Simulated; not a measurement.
# Run report: BaMn2As2, geometry relaxation (part 1 of 3)

System: BaMn2As2 (10 atoms in the cell).
Method: DFT LDA, scalar-relativistic, plane waves, PAW, spin-polarised.

The structure derives from a Materials Project entry. Figures and captions count atoms from 1; the log counts them from 0 in places.

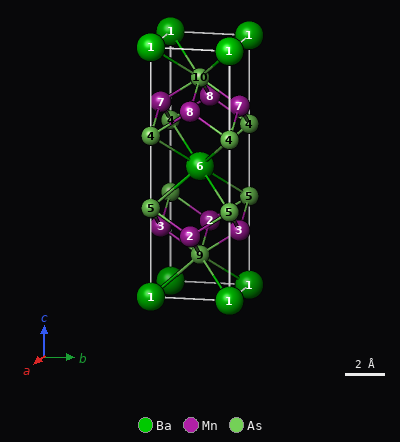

Figure 1. The starting structure (ball-and-stick view of the cell of the calculation, seen slightly off an axis; atoms are numbered from 1 in the order of the input).

## Input
```yaml
crystal:
  lattice:
    - [4.263679509, 0.0, 0.0]
    - [0.0, 4.263679509, 0.0]
    - [0.0, 0.0, 13.3809710488]
  atoms:
    - { symbol: Ba, position: [0.0, 0.0, 5.1348e-06] }
    - { symbol: Mn, position: [0.0, 0.5, 0.25], spin: 1.7 }
    - { symbol: Mn, position: [0.5, 0.0, 0.25], spin: 1.7 }
    - { symbol: As, position: [0.0, 0.0, 0.6448893575] }
    - { symbol: As, position: [0.0, 0.0, 0.3551103774] }
    - { symbol: Ba, position: [0.5, 0.5, 0.4999948652] }
    - { symbol: Mn, position: [0.5, 1.0, 0.75], spin: -1.7 }
    - { symbol: Mn, position: [1.0, 0.5, 0.75], spin: -1.7 }
    - { symbol: As, position: [0.5, 0.5, 1.1448896226] }
    - { symbol: As, position: [0.5, 0.5, 0.8551106425] }
basis:
  ecutwfc: 420
  ecutrho_ratio: 4
kpoints:
  mp_grid: { grid: [10, 10, 4] }
hamiltonian:
  xc: lda
scf:
  occupations: { method: gaussian, width: 0.05 }
output:
  forces: true
  stress: true
  eigenvalues: true
  populations: true
  efg:
    contact_densities: true
    quadrupole_moments_barn: { As: 0.311, Mn: 0.33, Ba: 0.236 }
magnetization:
  spin_polarized: true
relax:
  f_tol: 0.01
  max_steps: 40
```

Hardware: 4 threads of Arm Neoverse V1, 24 GiB of memory available, shared host.

Launched with:
```bash
dft run input.yaml --threads 4 --pin off --max-ram 10240MiB --backend cpu --events-out ev --progress --plain --runs-dir out
```

## Output
```
Warning: output.stress: scf.convergence.dr2_threshold = 1e-7 eV (the SCF's general default) is looser than the 1e-9 eV advised for a printed stress (1e-10 eV for each atom of the cell: 10). What an SCF threshold leaves in a stress goes as its square root, and in the free energy as the threshold itself, and one threshold admits the most on a small cell: of the crystals measured, under no hybrid functional and no lock of the moments, on runs that ended without the residual-converged pass, on stresses that held no estimate of that error, the worst erred by over 100 MPa in a component at 1e-7 eV an atom and by under 5 at 1e-10. Every solve of this run answers to scf.convergence.dr2_threshold, and the tensor of one is reported: a single SCF on the reported geometry and on this run's grids (its basis.xc_grid and basis.ecutrho_ratio typed), with scf.convergence.dr2_threshold at 1e-9 eV or tighter, prints it and tightens no other solve. Else set scf.convergence.dr2_threshold to 1e-9 eV or tighter. The threshold is an SCF's pass mark: one that does not reach it within its budget of iterations ends unconverged, or closes short of it on a stop that the run arms, and scf.convergence.dr2_threshold's page says what that costs each kind of run
Ba: output.efg is read without spin–orbit coupling, which moves field gradients at and beside such atoms by some per cent and up to a factor of two; PAW files take it under magnetization.noncollinear and magnetization.spin_orbit
Engine: dft, aarch64-unknown-linux-gnu
Pseudopotentials: kind: paw
Pseudopotential: Ba, paw, valence charge 10, recommended cutoff 420 eV (normal), Ba.paw
Pseudopotential: Mn, paw, valence charge 15, recommended cutoff 420 eV (normal), Mn.paw
Pseudopotential: As, paw, valence charge 15, recommended cutoff 420 eV (normal), As.paw
Functional definition: SPW92
  exchange = slater_x
  correlation = pw_c
Crystal: 10 atoms, lattice volume = 243.252 Å³
Basis set: ecut = 420 eV, 4725 PW (Γ)
Bands: 89, of which v1, the nominal top of the filled ones, is band 70 counted from 1 (69 counted from 0)
Symmetry: 16 space group operations
Space group: P4/nmm (ITA 129), of the structure as read, at distance tolerance 6.2e-5 Å
Magnetic group: BNS 129.411 (UNI 1071), of the structure as read, at distance tolerance 6.2e-5 Å
k-points: 63 of 400
Non-local potential: Ba, projectors of the file, l = 0: 3, l = 1: 2, l = 2: 2, l = 3: 2
Non-local potential: Mn, projectors of the file, l = 0: 3, l = 1: 2, l = 2: 3, l = 3: 1
Non-local potential: As, projectors of the file, l = 0: 2, l = 1: 2, l = 2: 3, l = 3: 1
PAW form: soft (Blöchl's): semilocal exchange-correlation on the pseudo side does not see the compensation charge
PAW frozen core: Ba, regenerated for the run's functional, and the local potential with it (the file was generated under x = pbe(κ = 0.804, μ = 0.2195149727645171), c = pbe(β = 0.06672455060314922))
PAW frozen core: Mn, regenerated for the run's functional, and the local potential with it (the file was generated under x = pbe(κ = 0.804, μ = 0.2195149727645171), c = pbe(β = 0.06672455060314922))
PAW frozen core: As, regenerated for the run's functional, and the local potential with it (the file was generated under x = pbe(κ = 0.804, μ = 0.2195149727645171), c = pbe(β = 0.06672455060314922))
PAW one-centre angular grid: Ba, 194 points (default); XC on 64 Gauss nodes
PAW one-centre angular grid: Mn, 590 points (default); XC on 64 Gauss nodes
PAW one-centre angular grid: As, 590 points (default); XC on 64 Gauss nodes
Initial density: superposition of atomic densities (chi_scale 0.1, normalization cell, long waves kept (reshape's long-wave potential 0.03 eV rms))
Starting moments: Σ|m| = 6.8 μB on 4 of 10 sites
Initial wavefunctions: pseudopotential atomic-orbital guess
Functional: x = slater, c = lda
SCF iter   1: F=—  HF=-46019.146276 eV  |F-HF|=—  |Δ(HF+E_count)|=         —  Δρ=2.56e-2 (↑2.56e-2 ↓2.56e-2)  dr2=6.66e0  dr2_m=7.17e-1  M=0.002 μB ∫|m|=7.989 μB  β_m=0.30  ethr=3.10e-3  ⟨swp⟩=6.2  Hψ=42693  notcnv=0  defer=182
Mixer restart at iter 1: flushing history
preconditioner: auto → Kerker (q_TF=auto, 2.488 Å⁻¹)  [metal: Δε(μ)=0.006 eV  Ē_g=7.232 eV  σ=0.050 eV  W_gap=0.07  n_scr=66 (ndim 8)  ℏωp=19.0 eV  f_vac=0.000  D(μ)=10.74/eV (n_scr^D=92)]
spin=Collinear: Kerker preconditioning applied to the charge; magnetization (m = ρ↑ − ρ↓) channel mixes plain (no charge-response kernel on spin).
SCF iter   2: F=—  HF=-46019.689944 eV  |F-HF|=—  |Δ(HF+E_count)|=   5.44e-1  Δρ=2.00e-2 (↑2.00e-2 ↓2.00e-2)  dr2=3.74e0  dr2_m=4.32e-1  M=0.001 μB ∫|m|=8.153 μB  β_m=0.65  ethr=3.10e-3  ⟨swp⟩=2.0  Hψ=13955  notcnv=0  defer=1307
SCF iter   3: F=—  HF=-46021.179830 eV  |F-HF|=—  |Δ(HF+E_count)|=    1.49e0  Δρ=7.00e-3 (↑6.97e-3 ↓7.00e-3)  dr2=3.22e-1  dr2_m=2.85e-2  M=-0.001 μB ∫|m|=8.801 μB  β_m=0.63  ethr=2.67e-3  ⟨swp⟩=3.1  Hψ=17146  notcnv=0  defer=1308
SCF iter   4: F=—  HF=-46021.047819 eV  |F-HF|=—  |Δ(HF+E_count)|=   1.32e-1  Δρ=6.10e-3 (↑6.10e-3 ↓6.08e-3)  dr2=2.03e-1  dr2_m=6.52e-2  M=-0.006 μB ∫|m|=9.177 μB  β_m=0.77  ethr=2.30e-4  ⟨swp⟩=3.3  Hψ=23887  notcnv=0  defer=1254
SCF iter   5: F=—  HF=-46022.142081 eV  |F-HF|=—  |Δ(HF+E_count)|=         —  Δρ=4.42e-2 (↑4.42e-2 ↓4.42e-2)  dr2=1.13e-1  dr2_m=4.30e0  M=-0.004 μB ∫|m|=13.180 μB  β_m=1.00  ethr=1.45e-4  ⟨swp⟩=3.7  Hψ=22083  notcnv=0  defer=1254  κ⁻¹=3.4e-3(r=3)
SCF iter   6: F=—  HF=-46022.166048 eV  |F-HF|=—  |Δ(HF+E_count)|=   2.40e-2  Δρ=2.57e-2 (↑2.57e-2 ↓2.51e-2)  dr2=9.31e-1  dr2_m=1.12e0  M=0.009 μB ∫|m|=14.185 μB  β_m=0.77  ethr=3.57e-5  ⟨swp⟩=3.3  Hψ=26936  notcnv=0  defer=1368
SCF iter   7: F=—  HF=-46021.591213 eV  |F-HF|=—  |Δ(HF+E_count)|=   5.75e-1  Δρ=7.88e-3 (↑7.88e-3 ↓7.43e-3)  dr2=7.27e-1  dr2_m=3.79e-3  M=-0.013 μB ∫|m|=14.129 μB  β_m=0.73  ethr=3.57e-5  ⟨swp⟩=4.8  Hψ=29287  notcnv=0  defer=1389
SCF iter   8: F=—  HF=-46021.644972 eV  |F-HF|=—  |Δ(HF+E_count)|=   5.38e-2  Δρ=4.86e-3 (↑4.86e-3 ↓4.68e-3)  dr2=9.72e-2  dr2_m=4.44e-2  M=0.005 μB ∫|m|=14.488 μB  β_m=0.87  ethr=3.57e-5  ⟨swp⟩=3.1  Hψ=23674  notcnv=0  defer=1412
SCF iter   9: F=—  HF=-46021.628664 eV  |F-HF|=—  |Δ(HF+E_count)|=   1.63e-2  Δρ=2.71e-3 (↑1.78e-3 ↓2.71e-3)  dr2=1.19e-2  dr2_m=8.86e-3  M=-0.014 μB ∫|m|=14.535 μB  β_m=0.86  ethr=3.57e-5  ⟨swp⟩=2.0  Hψ=15242  notcnv=0  defer=1409
SCF iter  10: F=—  HF=-46021.626885 eV  |F-HF|=—  |Δ(HF+E_count)|=   1.78e-3  Δρ=1.19e-3 (↑1.19e-3 ↓5.89e-4)  dr2=6.75e-3  dr2_m=6.60e-4  M=0.022 μB ∫|m|=14.505 μB  β_m=0.68  ethr=8.50e-6  ⟨swp⟩=2.0  Hψ=20806  notcnv=0  defer=1408
SCF iter  11: F=—  HF=-46021.626450 eV  |F-HF|=—  |Δ(HF+E_count)|=   4.35e-4  Δρ=3.48e-4 (↑3.48e-4 ↓3.21e-4)  dr2=1.34e-3  dr2_m=1.01e-4  M=-0.002 μB ∫|m|=14.484 μB  β_m=0.84  ethr=4.82e-6  ⟨swp⟩=2.0  Hψ=20217  notcnv=0  defer=1407
SCF iter  12: F=—  HF=-46021.626606 eV  |F-HF|=—  |Δ(HF+E_count)|=   1.56e-4  Δρ=1.51e-4 (↑1.22e-4 ↓1.51e-4)  dr2=2.49e-4  dr2_m=2.03e-5  M=0.000 μB ∫|m|=14.461 μB  β_m=0.92  ethr=9.56e-7  ⟨swp⟩=2.0  Hψ=16634  notcnv=0  defer=1407
SCF iter  13: F=—  HF=-46021.626552 eV  |F-HF|=—  |Δ(HF+E_count)|=   5.42e-5  Δρ=8.43e-5 (↑6.73e-5 ↓8.43e-5)  dr2=4.84e-5  dr2_m=7.85e-6  M=0.001 μB ∫|m|=14.455 μB  β_m=0.96  ethr=1.78e-7  ⟨swp⟩=2.0  Hψ=15407  notcnv=0  defer=1407
SCF iter  14: F=—  HF=-46021.626557 eV  |F-HF|=—  |Δ(HF+E_count)|=   5.12e-6  Δρ=2.06e-5 (↑9.09e-6 ↓2.06e-5)  dr2=1.57e-6  dr2_m=2.64e-7  M=0.000 μB ∫|m|=14.458 μB  β_m=0.90  ethr=3.46e-8  ⟨swp⟩=2.0  Hψ=16217  notcnv=0  defer=1407
SCF iter  15: F=-46021.626555 eV  HF=-46021.626557 eV  |F-HF|=1.30e-6  |Δ(HF+E_count)|=   1.43e-7  Δρ=1.04e-5 (↑1.04e-5 ↓4.50e-6)  dr2=1.32e-6  dr2_m=3.21e-8  M=0.000 μB ∫|m|=14.458 μB  ethr=1.12e-9  ⟨swp⟩=10.9  Hψ=59913  notcnv=0
SCF 1 converged in 15 iterations: F = -46021.626555 eV  dr2 = 1.32e-6
  greatest PAW one-centre occupation: 1.003 electrons in one spin orbital (limit 2), on the Mn atom at site 2 (counted from 0), in its partial waves of l = 1
relax step   1: F+E_penalty+E_count = -46021.62655538 eV  Δ(F+E_penalty+E_count) = +0.000e0 eV  max|allowed force component| = 7.930e-1 eV/Å  Δτ_max = 0.0000 Å  (15 SCF iters, dr2 threshold 2.50e-6 eV, accepted)
Initial density: handed on by an earlier stage of this run
Starting moments: Σ|m| = 6.8 μB on 4 of 10 sites; this step starts from the density that it was given
Initial wavefunctions: those handed on with the density
iter 1 solved again at ethr=3.48e-5 eV; its pass at ethr=3.10e-3 eV (dr2=4.87e-2 eV) is discarded
SCF iter   1: F=—  HF=-46021.870280 eV  |F-HF|=—  |Δ(HF+E_count)|=         —  Δρ=9.24e-3 (↑9.22e-3 ↓9.24e-3)  dr2=4.86e-2  dr2_m=1.70e-1  M=0.001 μB ∫|m|=13.690 μB  β_m=0.30  ethr=3.48e-5  ⟨swp⟩=1.1  Hψ=36004  notcnv=0  defer=1261
preconditioner: auto → Kerker (q_TF=auto, 2.488 Å⁻¹)  [metal: Δε(μ)=0.004 eV  Ē_g=7.673 eV  σ=0.050 eV  W_gap=0.05  n_scr=66 (ndim 8)  ℏωp=19.0 eV  f_vac=0.001  D(μ)=11.10/eV (n_scr^D=92)]
spin=Collinear: Kerker preconditioning applied to the charge; magnetization (m = ρ↑ − ρ↓) channel mixes plain (no charge-response kernel on spin).
SCF iter   2: F=—  HF=-46021.853594 eV  |F-HF|=—  |Δ(HF+E_count)|=   1.67e-2  Δρ=6.32e-3 (↑6.31e-3 ↓6.32e-3)  dr2=2.27e-2  dr2_m=7.98e-2  M=0.001 μB ∫|m|=13.684 μB  β_m=0.61  ethr=3.47e-5  ⟨swp⟩=2.0  Hψ=12524  notcnv=0  defer=1440
SCF iter   3: F=—  HF=-46021.864864 eV  |F-HF|=—  |Δ(HF+E_count)|=   1.13e-2  Δρ=3.14e-3 (↑3.13e-3 ↓3.14e-3)  dr2=9.85e-3  dr2_m=1.84e-2  M=0.001 μB ∫|m|=13.510 μB  β_m=0.62  ethr=1.62e-5  ⟨swp⟩=2.0  Hψ=20484  notcnv=0  defer=1440
SCF iter   4: F=—  HF=-46021.857612 eV  |F-HF|=—  |Δ(HF+E_count)|=   7.25e-3  Δρ=4.02e-4 (↑3.99e-4 ↓4.02e-4)  dr2=6.88e-3  dr2_m=2.37e-5  M=0.001 μB ∫|m|=13.506 μB  β_m=0.75  ethr=7.04e-6  ⟨swp⟩=2.0  Hψ=20737  notcnv=0  defer=1440
SCF iter   5: F=—  HF=-46021.856539 eV  |F-HF|=—  |Δ(HF+E_count)|=   1.07e-3  Δρ=2.95e-4 (↑2.90e-4 ↓2.95e-4)  dr2=6.83e-4  dr2_m=7.36e-6  M=0.001 μB ∫|m|=13.498 μB  β_m=0.87  ethr=4.91e-6  ⟨swp⟩=2.0  Hψ=13738  notcnv=0  defer=1440
SCF iter   6: F=—  HF=-46021.856845 eV  |F-HF|=—  |Δ(HF+E_count)|=   3.05e-4  Δρ=1.23e-4 (↑1.21e-4 ↓1.23e-4)  dr2=9.01e-5  dr2_m=1.48e-5  M=0.000 μB ∫|m|=13.519 μB  β_m=0.94  ethr=4.88e-7  ⟨swp⟩=2.0  Hψ=20950  notcnv=0  defer=1440
SCF iter   7: F=—  HF=-46021.856867 eV  |F-HF|=—  |Δ(HF+E_count)|=   2.18e-5  Δρ=6.31e-5 (↑6.31e-5 ↓4.17e-5)  dr2=2.70e-5  dr2_m=2.13e-6  M=0.001 μB ∫|m|=13.530 μB  β_m=0.88  ethr=6.43e-8  ⟨swp⟩=2.0  Hψ=19886  notcnv=0  defer=1440
SCF iter   8: F=—  HF=-46021.856867 eV  |F-HF|=—  |Δ(HF+E_count)|=   5.12e-7  Δρ=5.87e-5 (↑5.66e-5 ↓5.87e-5)  dr2=5.31e-5  dr2_m=2.06e-7  M=0.001 μB ∫|m|=13.528 μB  β_m=0.82  ethr=1.93e-8  ⟨swp⟩=2.0  Hψ=17261  notcnv=0  defer=1440
SCF iter   9: F=-46021.856857 eV  HF=-46021.856863 eV  |F-HF|=5.39e-6  |Δ(HF+E_count)|=   4.53e-6  Δρ=1.75e-5 (↑1.47e-5 ↓1.75e-5)  dr2=5.52e-6  dr2_m=4.78e-8  M=0.001 μB ∫|m|=13.528 μB  ethr=1.93e-8  ⟨swp⟩=9.2  Hψ=45100  notcnv=0
SCF 2 converged in 9 iterations: F = -46021.856857 eV  dr2 = 5.52e-6
  greatest PAW one-centre occupation: 1.003 electrons in one spin orbital (limit 2), on the Mn atom at site 7 (counted from 0), in its partial waves of l = 1
relax step   2: F+E_penalty+E_count = -46021.85685712 eV  Δ(F+E_penalty+E_count) = -2.303e-1 eV  max|allowed force component| = 3.156e-1 eV/Å  Δτ_max = 0.1039 Å  (9 SCF iters, dr2 threshold 3.93e-5 eV, accepted)
```

The LDA relaxation behind this (10 atoms in its input) took 5.3 min on 4 threads of Arm Neoverse V1. The machine was shared, so the time is rough. The program was a development build.
